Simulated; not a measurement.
The input:

```
crystal:
  lattice:
    - [6.009697936, 0.0, 0.0]
    - [0.0, 6.009697936, 0.0]
    - [0.0, 0.0, 6.009697936]
  atoms:
    - { symbol: La, position: [0.5030895252, 0.268381145, 0.337351154] }
    - { symbol: La, position: [0.0910792796, 0.4632712841, -0.0231680391] }
    - { symbol: La, position: [0.1559180729, 0.9465127044, 0.6550902071] }
    - { symbol: "N", position: [0.361243732, 0.7318591059, 0.1715279729] }
    - { symbol: "N", position: [0.6837843883, 0.4369945533, -0.0092655113] }
    - { symbol: "N", position: [0.8479935106, 0.8155850847, 0.8691435727] }
    - { symbol: "N", position: [0.7712865177, 0.6432317808, 0.4101164207] }
    - { symbol: "N", position: [0.5407885528, 0.9254721529, 0.6394128059] }
    - { symbol: "N", position: [0.3481393138, 0.1648683002, 0.9508022819] }
    - { symbol: "N", position: [0.3459964864, 0.5373826645, 0.6687130742] }
    - { symbol: "N", position: [0.8674814019, 0.2610762452, 0.6756725488] }
    - { symbol: "N", position: [0.7544746487, 0.0491312029, 0.1925644772] }
    - { symbol: Re, position: [0.6412063517, 0.5886125964, 0.6939393702] }
    - { symbol: Re, position: [0.6528838516, 0.7404324173, 0.1427290799] }
    - { symbol: Re, position: [0.6619307491, 0.1108110302, 0.8676836087] }
basis:
  ecutwfc: 420
kpoints:
  mp_grid: { grid: [2, 2, 2] }
hamiltonian:
  xc: pbesol
scf:
  occupations: { method: gaussian, width: 0.05 }
  n_extra_bands: 105
output:
  forces: true
  stress: true
  eigenvalues: true
  populations: true
  dos: { projected: true, de: 0.05 }
  bader: true
  write_density: true
  write_potential: true
  elf: true
  volumetric_format: npy
```

Run as:
```bash
dft run input.yaml --threads 8 --pin off --max-ram 14336MiB --backend cpu --events-out ev --progress --plain --runs-dir out
```

What Bader charges does it give?

The Bader charges are Re from +1.87 to +1.94 e, La from +1.72 to +1.85 e and N from −1.32 to −1.11 e. Summed over the cell, Re gives up most (5.7 e) and N takes most (11.1 e). The charges of the N atoms differ by up to 0.21 e, so they sit on unlike sites.

The atoms aren't at rest in this cell (largest force 1.8 eV/Å), so the relaxed material can differ. Spin-orbit coupling is left out, which matters for Re.

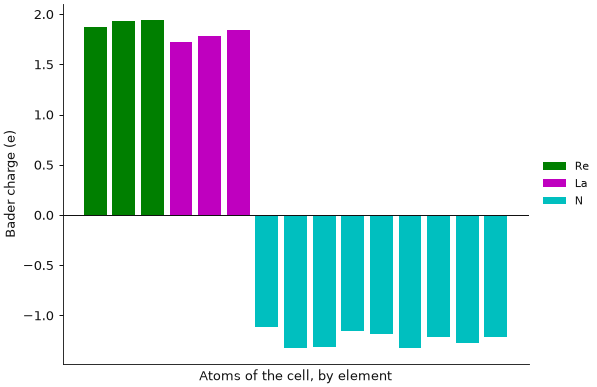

Bader charges of the atoms (positive: electrons lost).

The PBEsol single point behind this (15 atoms in its input) took 27 s on 8 threads of Arm Neoverse V1, with a peak memory of 1.3 GiB. The host was shared, and the program was a development build.
